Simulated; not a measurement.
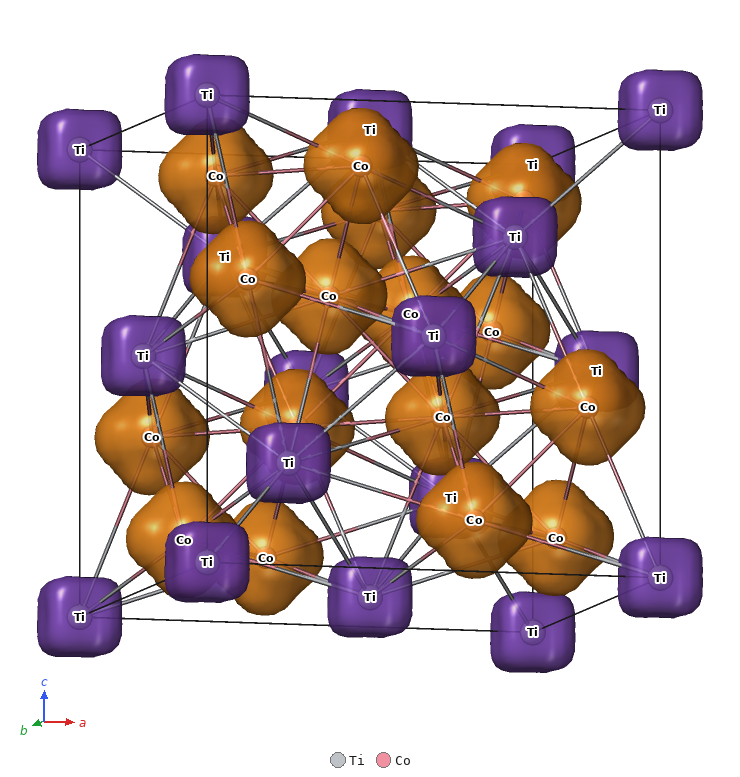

Figure. TiCo2. Isosurfaces of the spin density at +0.15 (orange) and −0.15 e/Å³ (purple), seen at an oblique angle. Sticks mark near contacts.

Space group Fd-3m; spin-polarised.

Theory: DFT r2SCAN, scalar-relativistic, plane waves, PAW.

The density is the valence pseudo-density of a PAW calculation; it isn't the true density close to the nuclei.

```
CELL_PARAMETERS angstrom
6.70400 0.00000 0.00000
0.00000 6.70400 0.00000
0.00000 0.00000 6.70400
ATOMIC_POSITIONS crystal
Ti 0.00000 0.00000 0.00000
Ti 0.50000 0.50000 0.00000
Ti 0.50000 0.00000 0.50000
Ti 0.00000 0.50000 0.50000
Ti 0.25000 0.25000 0.25000
Ti 0.75000 0.75000 0.25000
Ti 0.75000 0.25000 0.75000
Ti 0.25000 0.75000 0.75000
Co 0.62500 0.12500 0.12500
Co 0.12500 0.62500 0.12500
Co 0.12500 0.12500 0.62500
Co 0.62500 0.62500 0.62500
Co 0.62500 0.37500 0.37500
Co 0.12500 0.87500 0.37500
Co 0.12500 0.37500 0.87500
Co 0.62500 0.87500 0.87500
Co 0.87500 0.37500 0.12500
Co 0.37500 0.87500 0.12500
Co 0.37500 0.37500 0.62500
Co 0.87500 0.87500 0.62500
Co 0.87500 0.12500 0.37500
Co 0.37500 0.62500 0.37500
Co 0.37500 0.12500 0.87500
Co 0.87500 0.62500 0.87500
```

Q: Where is the spin, and how is it ordered?

A: The largest spin moments sit on Ti: −0.7 μB (×8); Co: +1.6 μB (×16) in one cell of 24 atoms: ferrimagnetic (opposed moments on unlike sites) in this solution. The cell of the calculation (6 atoms) carries 4.1 μB of net spin moment.

Timing: a run of the r2SCAN single point behind this (6 atoms in its input) took 2.2 min of wall time on one thread of Intel Xeon at 2.7 GHz, with a peak memory of 0.88 GiB. Command: `dft run input.yaml --threads 1 --pin off --max-ram 2560MiB --backend cpu --events-out ev --progress --plain --runs-dir out`. The host was shared with other jobs. The program was a development build.
